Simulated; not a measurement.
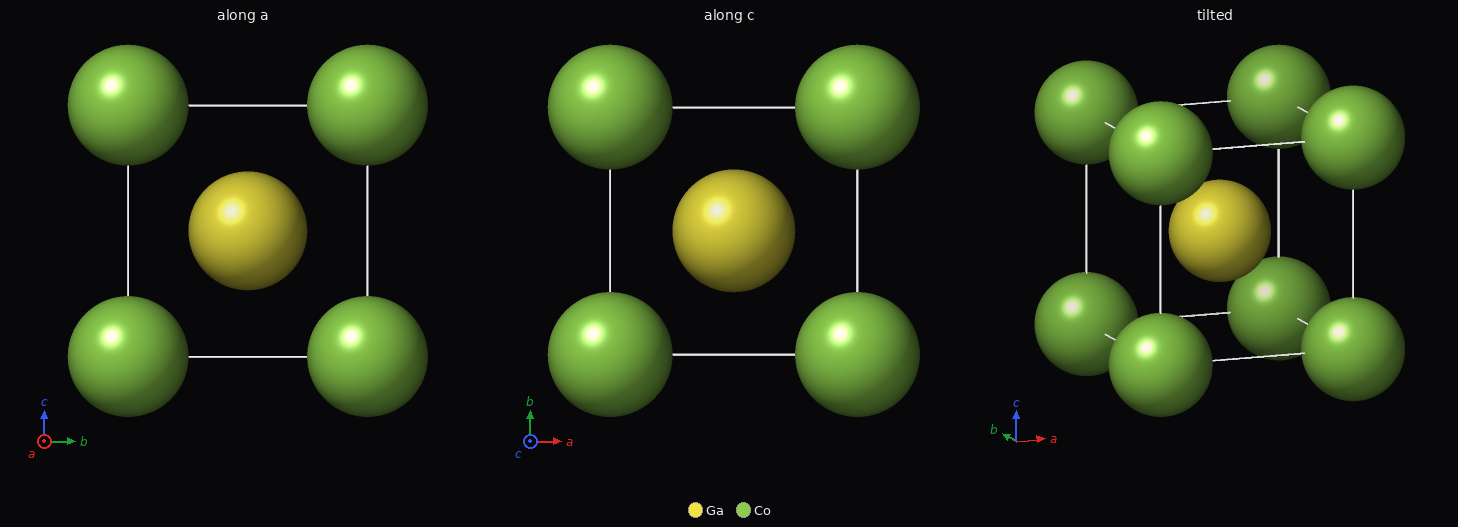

View along the a axis, along the c axis and slightly off an axis, drawn as a spheres-only model. The box is the conventional unit cell; atoms on or close to its faces, edges and corners are drawn wherever they repeat. Cell: a = 2.883 Å, b = 2.883 Å, c = 3.027 Å, α = 90.00°, β = 90.00°, γ = 90.00°.

Explain the picture.

The formula is GaCo. It belongs to space group P4/mmm (No. 123) and has a primitive tetragonal lattice. One cell contains 1 Ga, 1 Co, 2 atoms in all.

Its origin is a structure as deposited in the Crystallography Open Database. The cell was then strained or its atoms displaced on purpose. A calculation with the program used it as input.

At this level of theory the run's own cell isn't at rest (stretched, at -8 GPa), so its distances can differ from those at equilibrium, the more so the softer the solid.

Timing: the PBE single point behind this (2 atoms in its input) needed 20 s of wall time on one thread of virtual AMD Turin (Zen 5), with a peak memory of 0.62 GiB. The host was shared with other jobs. The program was a development build.
